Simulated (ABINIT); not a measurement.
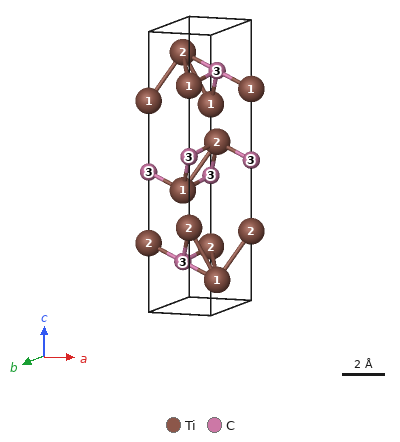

**Figure 1.** The structure (ball-and-stick view of the cell 3 times as large as that of the calculation, set on its symmetry axes, seen at an oblique angle; atoms are numbered from 1 in the order of the input). An atom can appear more than once, as a periodic image.

**Single-point calculation, with input and output: Ti$_{2}$C**

- system: Ti$_{2}$C (R-3m, 3 atoms in the cell)
- method: Kohn-Sham DFT of a periodic cell, LDA, PseudoDojo NC SR LDA v0.4.1 standard, no spin polarisation (ABINIT 10.8.3)

The structure derives from a Materials Project entry.

### What the program printed
```
.Version 10.8.3 of ABINIT
 Symmetries : space group R-3 m (#166); Bravais hR (rhombohedral)
================================================================================
 Values of the parameters that define the memory need of the present run
     intxc =       0    ionmov =       0      iscf =       7    lmnmax =       6
     lnmax =       6     mgfft =      60  mpssoang =       3    mqgrid =    3001
     natom =       3  nloc_mem =       1    nspden =       1   nspinor =       1
    nsppol =       1      nsym =      12    n1xccc =    2501    ntypat =       2
    occopt =       3   xclevel =       1
       mpw =        3311          nfft =      216000          nkpt =          65
================================================================================
================================================================================

--------------------------------------------------------------------------------
------------- Echo of variables that govern the present computation ------------
--------------------------------------------------------------------------------
 -outvars: echo values of preprocessed input variables --------
            acell      9.5098386329E+00  9.5098386329E+00  9.5098386278E+00 Bohr
              amu      4.78800000E+01  1.20110000E+01
          chkprim           0
      chksymtnons           0
             ecut      4.20000000E+01 Hartree
           enunit           2
                       outvar_i_n : Printing only first  50 k-points.
              ixc           7
                       outvar_i_n : Printing only first  50 k-points.
         kptrlatt        8    0    0      0    8    0      0    0    8
          kptrlen      4.57770660E+01
            natom           3
            nband          18
            ngfft          60      60      60
             nkpt          65
            nstep         100
             nsym          12
           ntypat           2
                       prtocc : prtvol=0, do not print more k-points.
           occopt           3
           prtden           0
        prtebands           0
           prteig           0
            prtwf           0
            rprim      3.0085333110E-01  1.7369775200E-01  9.3771870200E-01
                      -3.0085333110E-01  1.7369775200E-01  9.3771870200E-01
                       0.0000000000E+00 -3.4739550220E-01  9.3771870250E-01
          spgroup         166
           tolsym      1.00000000E-06
           tolvrs      1.00000000E-10
           tsmear      1.83747000E-03 Hartree
            typat      1  1  2
                       outvars : Printing only first  50 k-points.
           xangst      9.0985194678E-17  7.5324060646E-09  1.0667973200E+01
                       2.6919166208E-17  2.4634483049E-09  3.4889251203E+00
                       5.0588071271E-17  4.9979272384E-09  7.0784491600E+00
            xcart      1.7193709945E-16  1.4234184531E-08  2.0159547666E+01
                       5.0869851671E-17  4.6552426217E-09  6.5931129511E+00
                       9.5597599940E-17  9.4447136778E-09  1.3376330309E+01
             xred      7.5355300000E-01  7.5355300000E-01  7.5355300000E-01
                       2.4644700000E-01  2.4644700000E-01  2.4644700000E-01
                       5.0000000000E-01  5.0000000000E-01  5.0000000000E-01
            znucl       22.00000    6.00000

================================================================================

 chkinp: Checking input parameters for consistency.

================================================================================
== DATASET  1 ==================================================================

--- !DatasetInfo
iteration_state: {dtset: 1, }
dimensions: {natom: 3, nkpt: 65, mband: 18, nsppol: 1, nspinor: 1, nspden: 1, mpw: 3311, }
cutoff_energies: {ecut:  42.0, pawecutdg:  -1.0, }
electrons: {nelect:   2.80000000E+01, charge:   0.00000000E+00, occopt:   3.00000000E+00, tsmear:   1.83747000E-03, }
meta: {optdriver: 0, ionmov: 0, optcell: 0, iscf: 7, paral_kgb: 0, }
...

 Exchange-correlation functional for the present dataset will be:
  LDA: Perdew-Wang 92 LSD fit to Ceperley-Alder data - ixc=7
  J.P.Perdew and Y.Wang, PRB 45, 13244 (1992)

 Real(R)+Recip(G) space primitive vectors, cartesian coordinates (Bohr,Bohr^-1):
 R(1)=  2.8610666  1.6518376  8.9175535  G(1)=  0.1747600  0.1008977  0.0373795
 R(2)= -2.8610666  1.6518376  8.9175535  G(2)= -0.1747600  0.1008977  0.0373795
 R(3)=  0.0000000 -3.3036752  8.9175535  G(3)=  0.0000000 -0.2017955  0.0373795
 Unit cell volume ucvol=  2.5286708E+02 bohr^3
 Angles (23,13,12)=  3.50177267E+01  3.50177267E+01  3.50177267E+01 degrees

 getcut: wavevector=  0.0000  0.0000  0.0000  ngfft=  60  60  60
         ecut(hartree)=     42.000   => boxcut(ratio)=   2.16359

--- Pseudopotential description ------------------------------------------------
- pspini: atom type   1  psp file is ./Ti.upf
12 -1012 2 -1 1568                            pspcod,pspxc,lmax,lloc,mmax
     nproj     2     2     2

- pspini: atom type   2  psp file is ./C.upf
12 -1012 1 -1 1234                            pspcod,pspxc,lmax,lloc,mmax
     nproj     2     2     0

   9.53072238E+02                                ecore*ucvol(ha*bohr**3)
--------------------------------------------------------------------------------

================================================================================

--- !BeginCycle
iteration_state: {dtset: 1, }
solver: {iscf: 7, nstep: 100, nline: 4, wfoptalg: 0, }
tolerances: {tolvrs: 1.00E-10, }
...

     iter   Etot(hartree)      deltaE(h)  residm     vres2
 ETOT  1  -124.18371467910    -1.242E+02 1.840E-01 1.311E+04
 ETOT  2  -123.72663162573     4.571E-01 2.160E-01 2.194E+04
 ETOT  3  -124.79568882279    -1.069E+00 1.574E-02 4.903E+01
 ETOT  4  -124.80309857267    -7.410E-03 7.158E-03 1.373E+01
 ETOT  5  -124.80269227744     4.063E-04 3.054E-03 1.473E+01
 ETOT  6  -124.80375066529    -1.058E-03 3.416E-03 2.118E+00
 ETOT  7  -124.80388984120    -1.392E-04 2.021E-03 1.333E-01
 ETOT  8  -124.80389989909    -1.006E-05 2.459E-03 9.647E-03
 ETOT  9  -124.80390141596    -1.517E-06 1.884E-03 3.654E-03
 ETOT 10  -124.80390180267    -3.867E-07 1.581E-03 3.457E-04
 ETOT 11  -124.80390188789    -8.521E-08 1.596E-03 6.325E-06
 ETOT 12  -124.80390191056    -2.267E-08 1.207E-03 3.292E-05
 ETOT 13  -124.80390191843    -7.874E-09 1.179E-03 1.157E-06
 ETOT 14  -124.80390192058    -2.152E-09 8.182E-04 3.503E-06
 ETOT 15  -124.80390192137    -7.867E-10 7.792E-04 8.348E-07
 ETOT 16  -124.80390192158    -2.108E-10 5.460E-04 1.211E-06
 ETOT 17  -124.80390192168    -9.443E-11 7.497E-04 4.164E-07
 ETOT 18  -124.80390192170    -2.636E-11 4.334E-04 3.807E-07
 ETOT 19  -124.80390192172    -1.323E-11 7.353E-04 6.220E-08
 ETOT 20  -124.80390192173    -1.039E-11 4.686E-04 3.036E-09
 ETOT 21  -124.80390192172     3.197E-12 7.091E-04 2.974E-10
 ETOT 22  -124.80390192172    -4.263E-14 4.789E-04 1.652E-11

 At SCF step   22       vres2   =  1.65E-11 < tolvrs=  1.00E-10 =>converged.

 Cartesian components of stress tensor (hartree/bohr^3)
  sigma(1 1)=  1.06652138E-06  sigma(3 2)= -1.06076079E-11
  sigma(2 2)=  1.06658304E-06  sigma(3 1)=  0.00000000E+00
  sigma(3 3)=  1.05749909E-06  sigma(2 1)=  0.00000000E+00

--- !ResultsGS
iteration_state: {dtset: 1, }
comment   : Summary of ground state results
lattice_vectors:
- [  2.8610666,   1.6518376,   8.9175535, ]
- [ -2.8610666,   1.6518376,   8.9175535, ]
- [  0.0000000,  -3.3036752,   8.9175535, ]
lattice_lengths: [   9.50984,    9.50984,    9.50984, ]
lattice_angles: [ 35.018,  35.018,  35.018, ] # degrees, (23, 13, 12)
lattice_volume:   2.5286708E+02
convergence: {deltae: -4.263E-14, res2:  1.652E-11, residm:  4.789E-04, diffor: null, }
etotal    :  -1.24803902E+02
entropy   :   0.00000000E+00
fermie    :   3.75108689E-01
cartesian_stress_tensor: # hartree/bohr^3
- [  1.06652138E-06,   0.00000000E+00,   0.00000000E+00, ]
- [  0.00000000E+00,   1.06658304E-06,  -1.06076079E-11, ]
- [  0.00000000E+00,  -1.06076079E-11,   1.05749909E-06, ]
pressure_GPa:  -3.1290E-02
xred      :
- [  7.5355E-01,   7.5355E-01,   7.5355E-01, Ti]
- [  2.4645E-01,   2.4645E-01,   2.4645E-01, Ti]
- [  5.0000E-01,   5.0000E-01,   5.0000E-01,  C]
cartesian_forces: # hartree/bohr
- [ -1.94768929E-21,  -3.35312573E-17,   6.05405896E-06, ]
- [  1.94768929E-21,   3.35312573E-17,  -6.05405896E-06, ]
- [ -0.00000000E+00,  -0.00000000E+00,  -0.00000000E+00, ]
force_length_stats: {min:   0.00000000E+00, max:   6.05405896E-06, mean:   4.03603930E-06, }
...

 Integrated electronic density in atomic spheres:
 ------------------------------------------------
 Atom  Sphere_radius  Integrated_density
    1        2.00000          9.57479774
    2        2.00000          9.57479774
    3        2.00000          4.06965061
================================================================================

 ----iterations are completed or convergence reached----

 Mean square residual over all n,k,spin=   27.793E-07; max=  47.894E-05
 reduced coordinates (array xred) for    3 atoms
       0.753553000000      0.753553000000      0.753553000000
       0.246447000000      0.246447000000      0.246447000000
       0.500000000000      0.500000000000      0.500000000000
 rms dE/dt=  4.4081E-05; max dE/dt=  5.3987E-05; dE/dt below (all hartree)
    1      -0.000053987395     -0.000053987395     -0.000053987395
    2       0.000053987395      0.000053987395      0.000053987395
    3       0.000000000000      0.000000000000      0.000000000000

 cartesian coordinates (angstrom) at end:
    1      0.00000000000000     0.00000000753241    10.66797319975724
    2      0.00000000000000     0.00000000246345     3.48892512027763
    3      0.00000000000000     0.00000000499793     7.07844916001743

 cartesian forces (hartree/bohr) at end:
    1     -0.00000000000000    -0.00000000000000     0.00000605405896
    2      0.00000000000000     0.00000000000000    -0.00000605405896
    3     -0.00000000000000    -0.00000000000000    -0.00000000000000
 frms,max,avg= 2.8539108E-06 6.0540590E-06   0.000E+00  0.000E+00  0.000E+00 h/b

 cartesian forces (eV/Angstrom) at end:
    1     -0.00000000000000    -0.00000000000000     0.00031131222840
    2      0.00000000000000     0.00000000000000    -0.00031131222840
    3     -0.00000000000000    -0.00000000000000    -0.00000000000000
 frms,max,avg= 1.4675399E-04 3.1131223E-04   0.000E+00  0.000E+00  0.000E+00 e/A
 length scales=  9.509838632900  9.509838632900  9.509838627800 bohr
              =  5.032389880482  5.032389880482  5.032389877783 angstroms
 Fermi (or HOMO) energy (hartree) =   0.37511   Average Vxc (hartree)=  -0.45943
 Eigenvalues (hartree) for nkpt=  65  k points:
 kpt#   1, nband= 18, wtk=  0.00195, kpt=  0.0000  0.0000  0.0000 (reduced coord)
  -1.68331   -1.67851   -0.83690   -0.81425   -0.81425   -0.81153   -0.81091   -0.81091
  -0.04065    0.19157    0.27909    0.27909    0.30683    0.39330    0.39330    0.41306
   0.45122    0.45123
      occupation numbers for kpt#   1
   2.00000    2.00000    2.00000    2.00000    2.00000    2.00000    2.00000    2.00000
   2.00000    2.00000    2.00000    2.00000    2.00000    0.00010    0.00010    0.00000
   0.00000    0.00000
 prteigrs : prtvol=0 or 1, do not print more k-points.

 Fermi (or HOMO) energy (eV) =  10.20723   Average Vxc (eV)= -12.50175
 Eigenvalues (   eV  ) for nkpt=  65  k points:
 kpt#   1, nband= 18, wtk=  0.00195, kpt=  0.0000  0.0000  0.0000 (reduced coord)
 -45.80522  -45.67465  -22.77323  -22.15683  -22.15683  -22.08276  -22.06595  -22.06595
  -1.10609    5.21284    7.59432    7.59432    8.34918   10.70217   10.70217   11.24001
  12.27844   12.27849
 prteigrs : prtvol=0 or 1, do not print more k-points.

--- !EnergyTerms
iteration_state     : {dtset: 1, }
comment             : Components of total free energy in Hartree
kinetic             :  5.09989028085288E+01
hartree             :  2.53537056318188E+01
xc                  : -1.94698657451159E+01
Ewald energy        : -9.18435259885190E+01
psp_core            :  3.76906413242043E+00
local_psp           : -9.41394239799361E+01
non_local_psp       :  5.27713861472308E-01
internal            : -1.24803429279331E+02
'-kT*entropy'       : -4.72642392908506E-04
total_energy        : -1.24803901921723E+02
total_energy_eV     : -3.39608718019755E+03
band_energy         : -1.37250088013360E+01
...

 Cartesian components of stress tensor (hartree/bohr^3)
  sigma(1 1)=  1.06652138E-06  sigma(3 2)= -1.06076079E-11
  sigma(2 2)=  1.06658304E-06  sigma(3 1)=  0.00000000E+00
  sigma(3 3)=  1.05749909E-06  sigma(2 1)=  0.00000000E+00

-Cartesian components of stress tensor (GPa)         [Pressure= -3.1290E-02 GPa]
- sigma(1 1)=  3.13781422E-02  sigma(3 2)= -3.12086599E-07
- sigma(2 2)=  3.13799565E-02  sigma(3 1)=  0.00000000E+00
- sigma(3 3)=  3.11126975E-02  sigma(2 1)=  0.00000000E+00

== END DATASET(S) ==============================================================
================================================================================

 -outvars: echo values of variables after computation  --------
            acell      9.5098386329E+00  9.5098386329E+00  9.5098386278E+00 Bohr
           etotal     -1.2480390192E+02
            fcart     -1.9476892939E-21 -3.3531257254E-17  6.0540589569E-06
                       1.9476892939E-21  3.3531257254E-17 -6.0540589569E-06
                      -0.0000000000E+00 -0.0000000000E+00 -0.0000000000E+00
            rprim      3.0085333110E-01  1.7369775200E-01  9.3771870200E-01
                      -3.0085333110E-01  1.7369775200E-01  9.3771870200E-01
                       0.0000000000E+00 -3.4739550220E-01  9.3771870250E-01
           strten      1.0665213773E-06  1.0665830429E-06  1.0574990936E-06
                      -1.0607607882E-11  0.0000000000E+00  0.0000000000E+00
           xangst      9.0985194678E-17  7.5324060646E-09  1.0667973200E+01
                       2.6919166208E-17  2.4634483049E-09  3.4889251203E+00
                       5.0588071271E-17  4.9979272384E-09  7.0784491600E+00
             xred      7.5355300000E-01  7.5355300000E-01  7.5355300000E-01
                       2.4644700000E-01  2.4644700000E-01  2.4644700000E-01
                       5.0000000000E-01  5.0000000000E-01  5.0000000000E-01
 Calculation completed.
```

The run was set up as follows.

### Input
```
pp_dirpath "./"
pseudos "Ti.upf, C.upf"

acell 9.5098386329 9.5098386329 9.5098386278
rprim
     0.3008533311     0.1736977520     0.9377187020
    -0.3008533311     0.1736977520     0.9377187020
     0.0000000000    -0.3473955022     0.9377187025
ntypat 2
znucl 22 6
natom 3
typat 1 1 2
xred
     0.7535530000     0.7535530000     0.7535530000
     0.2464470000     0.2464470000     0.2464470000
     0.5000000000     0.5000000000     0.5000000000
chkprim 0
chksymtnons 0
tolsym 1.0e-6

ecut 42.0

kptopt 1
ngkpt 8 8 8
nshiftk 1
shiftk 0.0 0.0 0.0

ixc 7

nband 18
occopt 3
tsmear 0.00183747

nstep 100
tolvrs 1.0e-10

iomode 3
prtwf 0
prtden 0
prteig 0
prtebands 0
enunit 2
```

Launched with:
```bash
mpirun --bind-to none -np 4 abinit run.abi > log 2>&1
```

### Key numbers

- outcome: converged
- space group (tolerance 0.01 Å): R-3m (166)
- electrons treated: 28
- free energy: −3396.0872 eV
- Fermi energy: 10.207 eV
- gap on the k-point mesh: none (metallic)
- pressure: −0.03 GPa
- largest force (length of the vector): under 0.001 eV/Å
- hardware: 4 threads of Intel Xeon (Sapphire Rapids), 16 GiB of memory available, shared host
- wall time: 2 min (CPU time 8.1 min)
- peak memory: 0.48 GiB
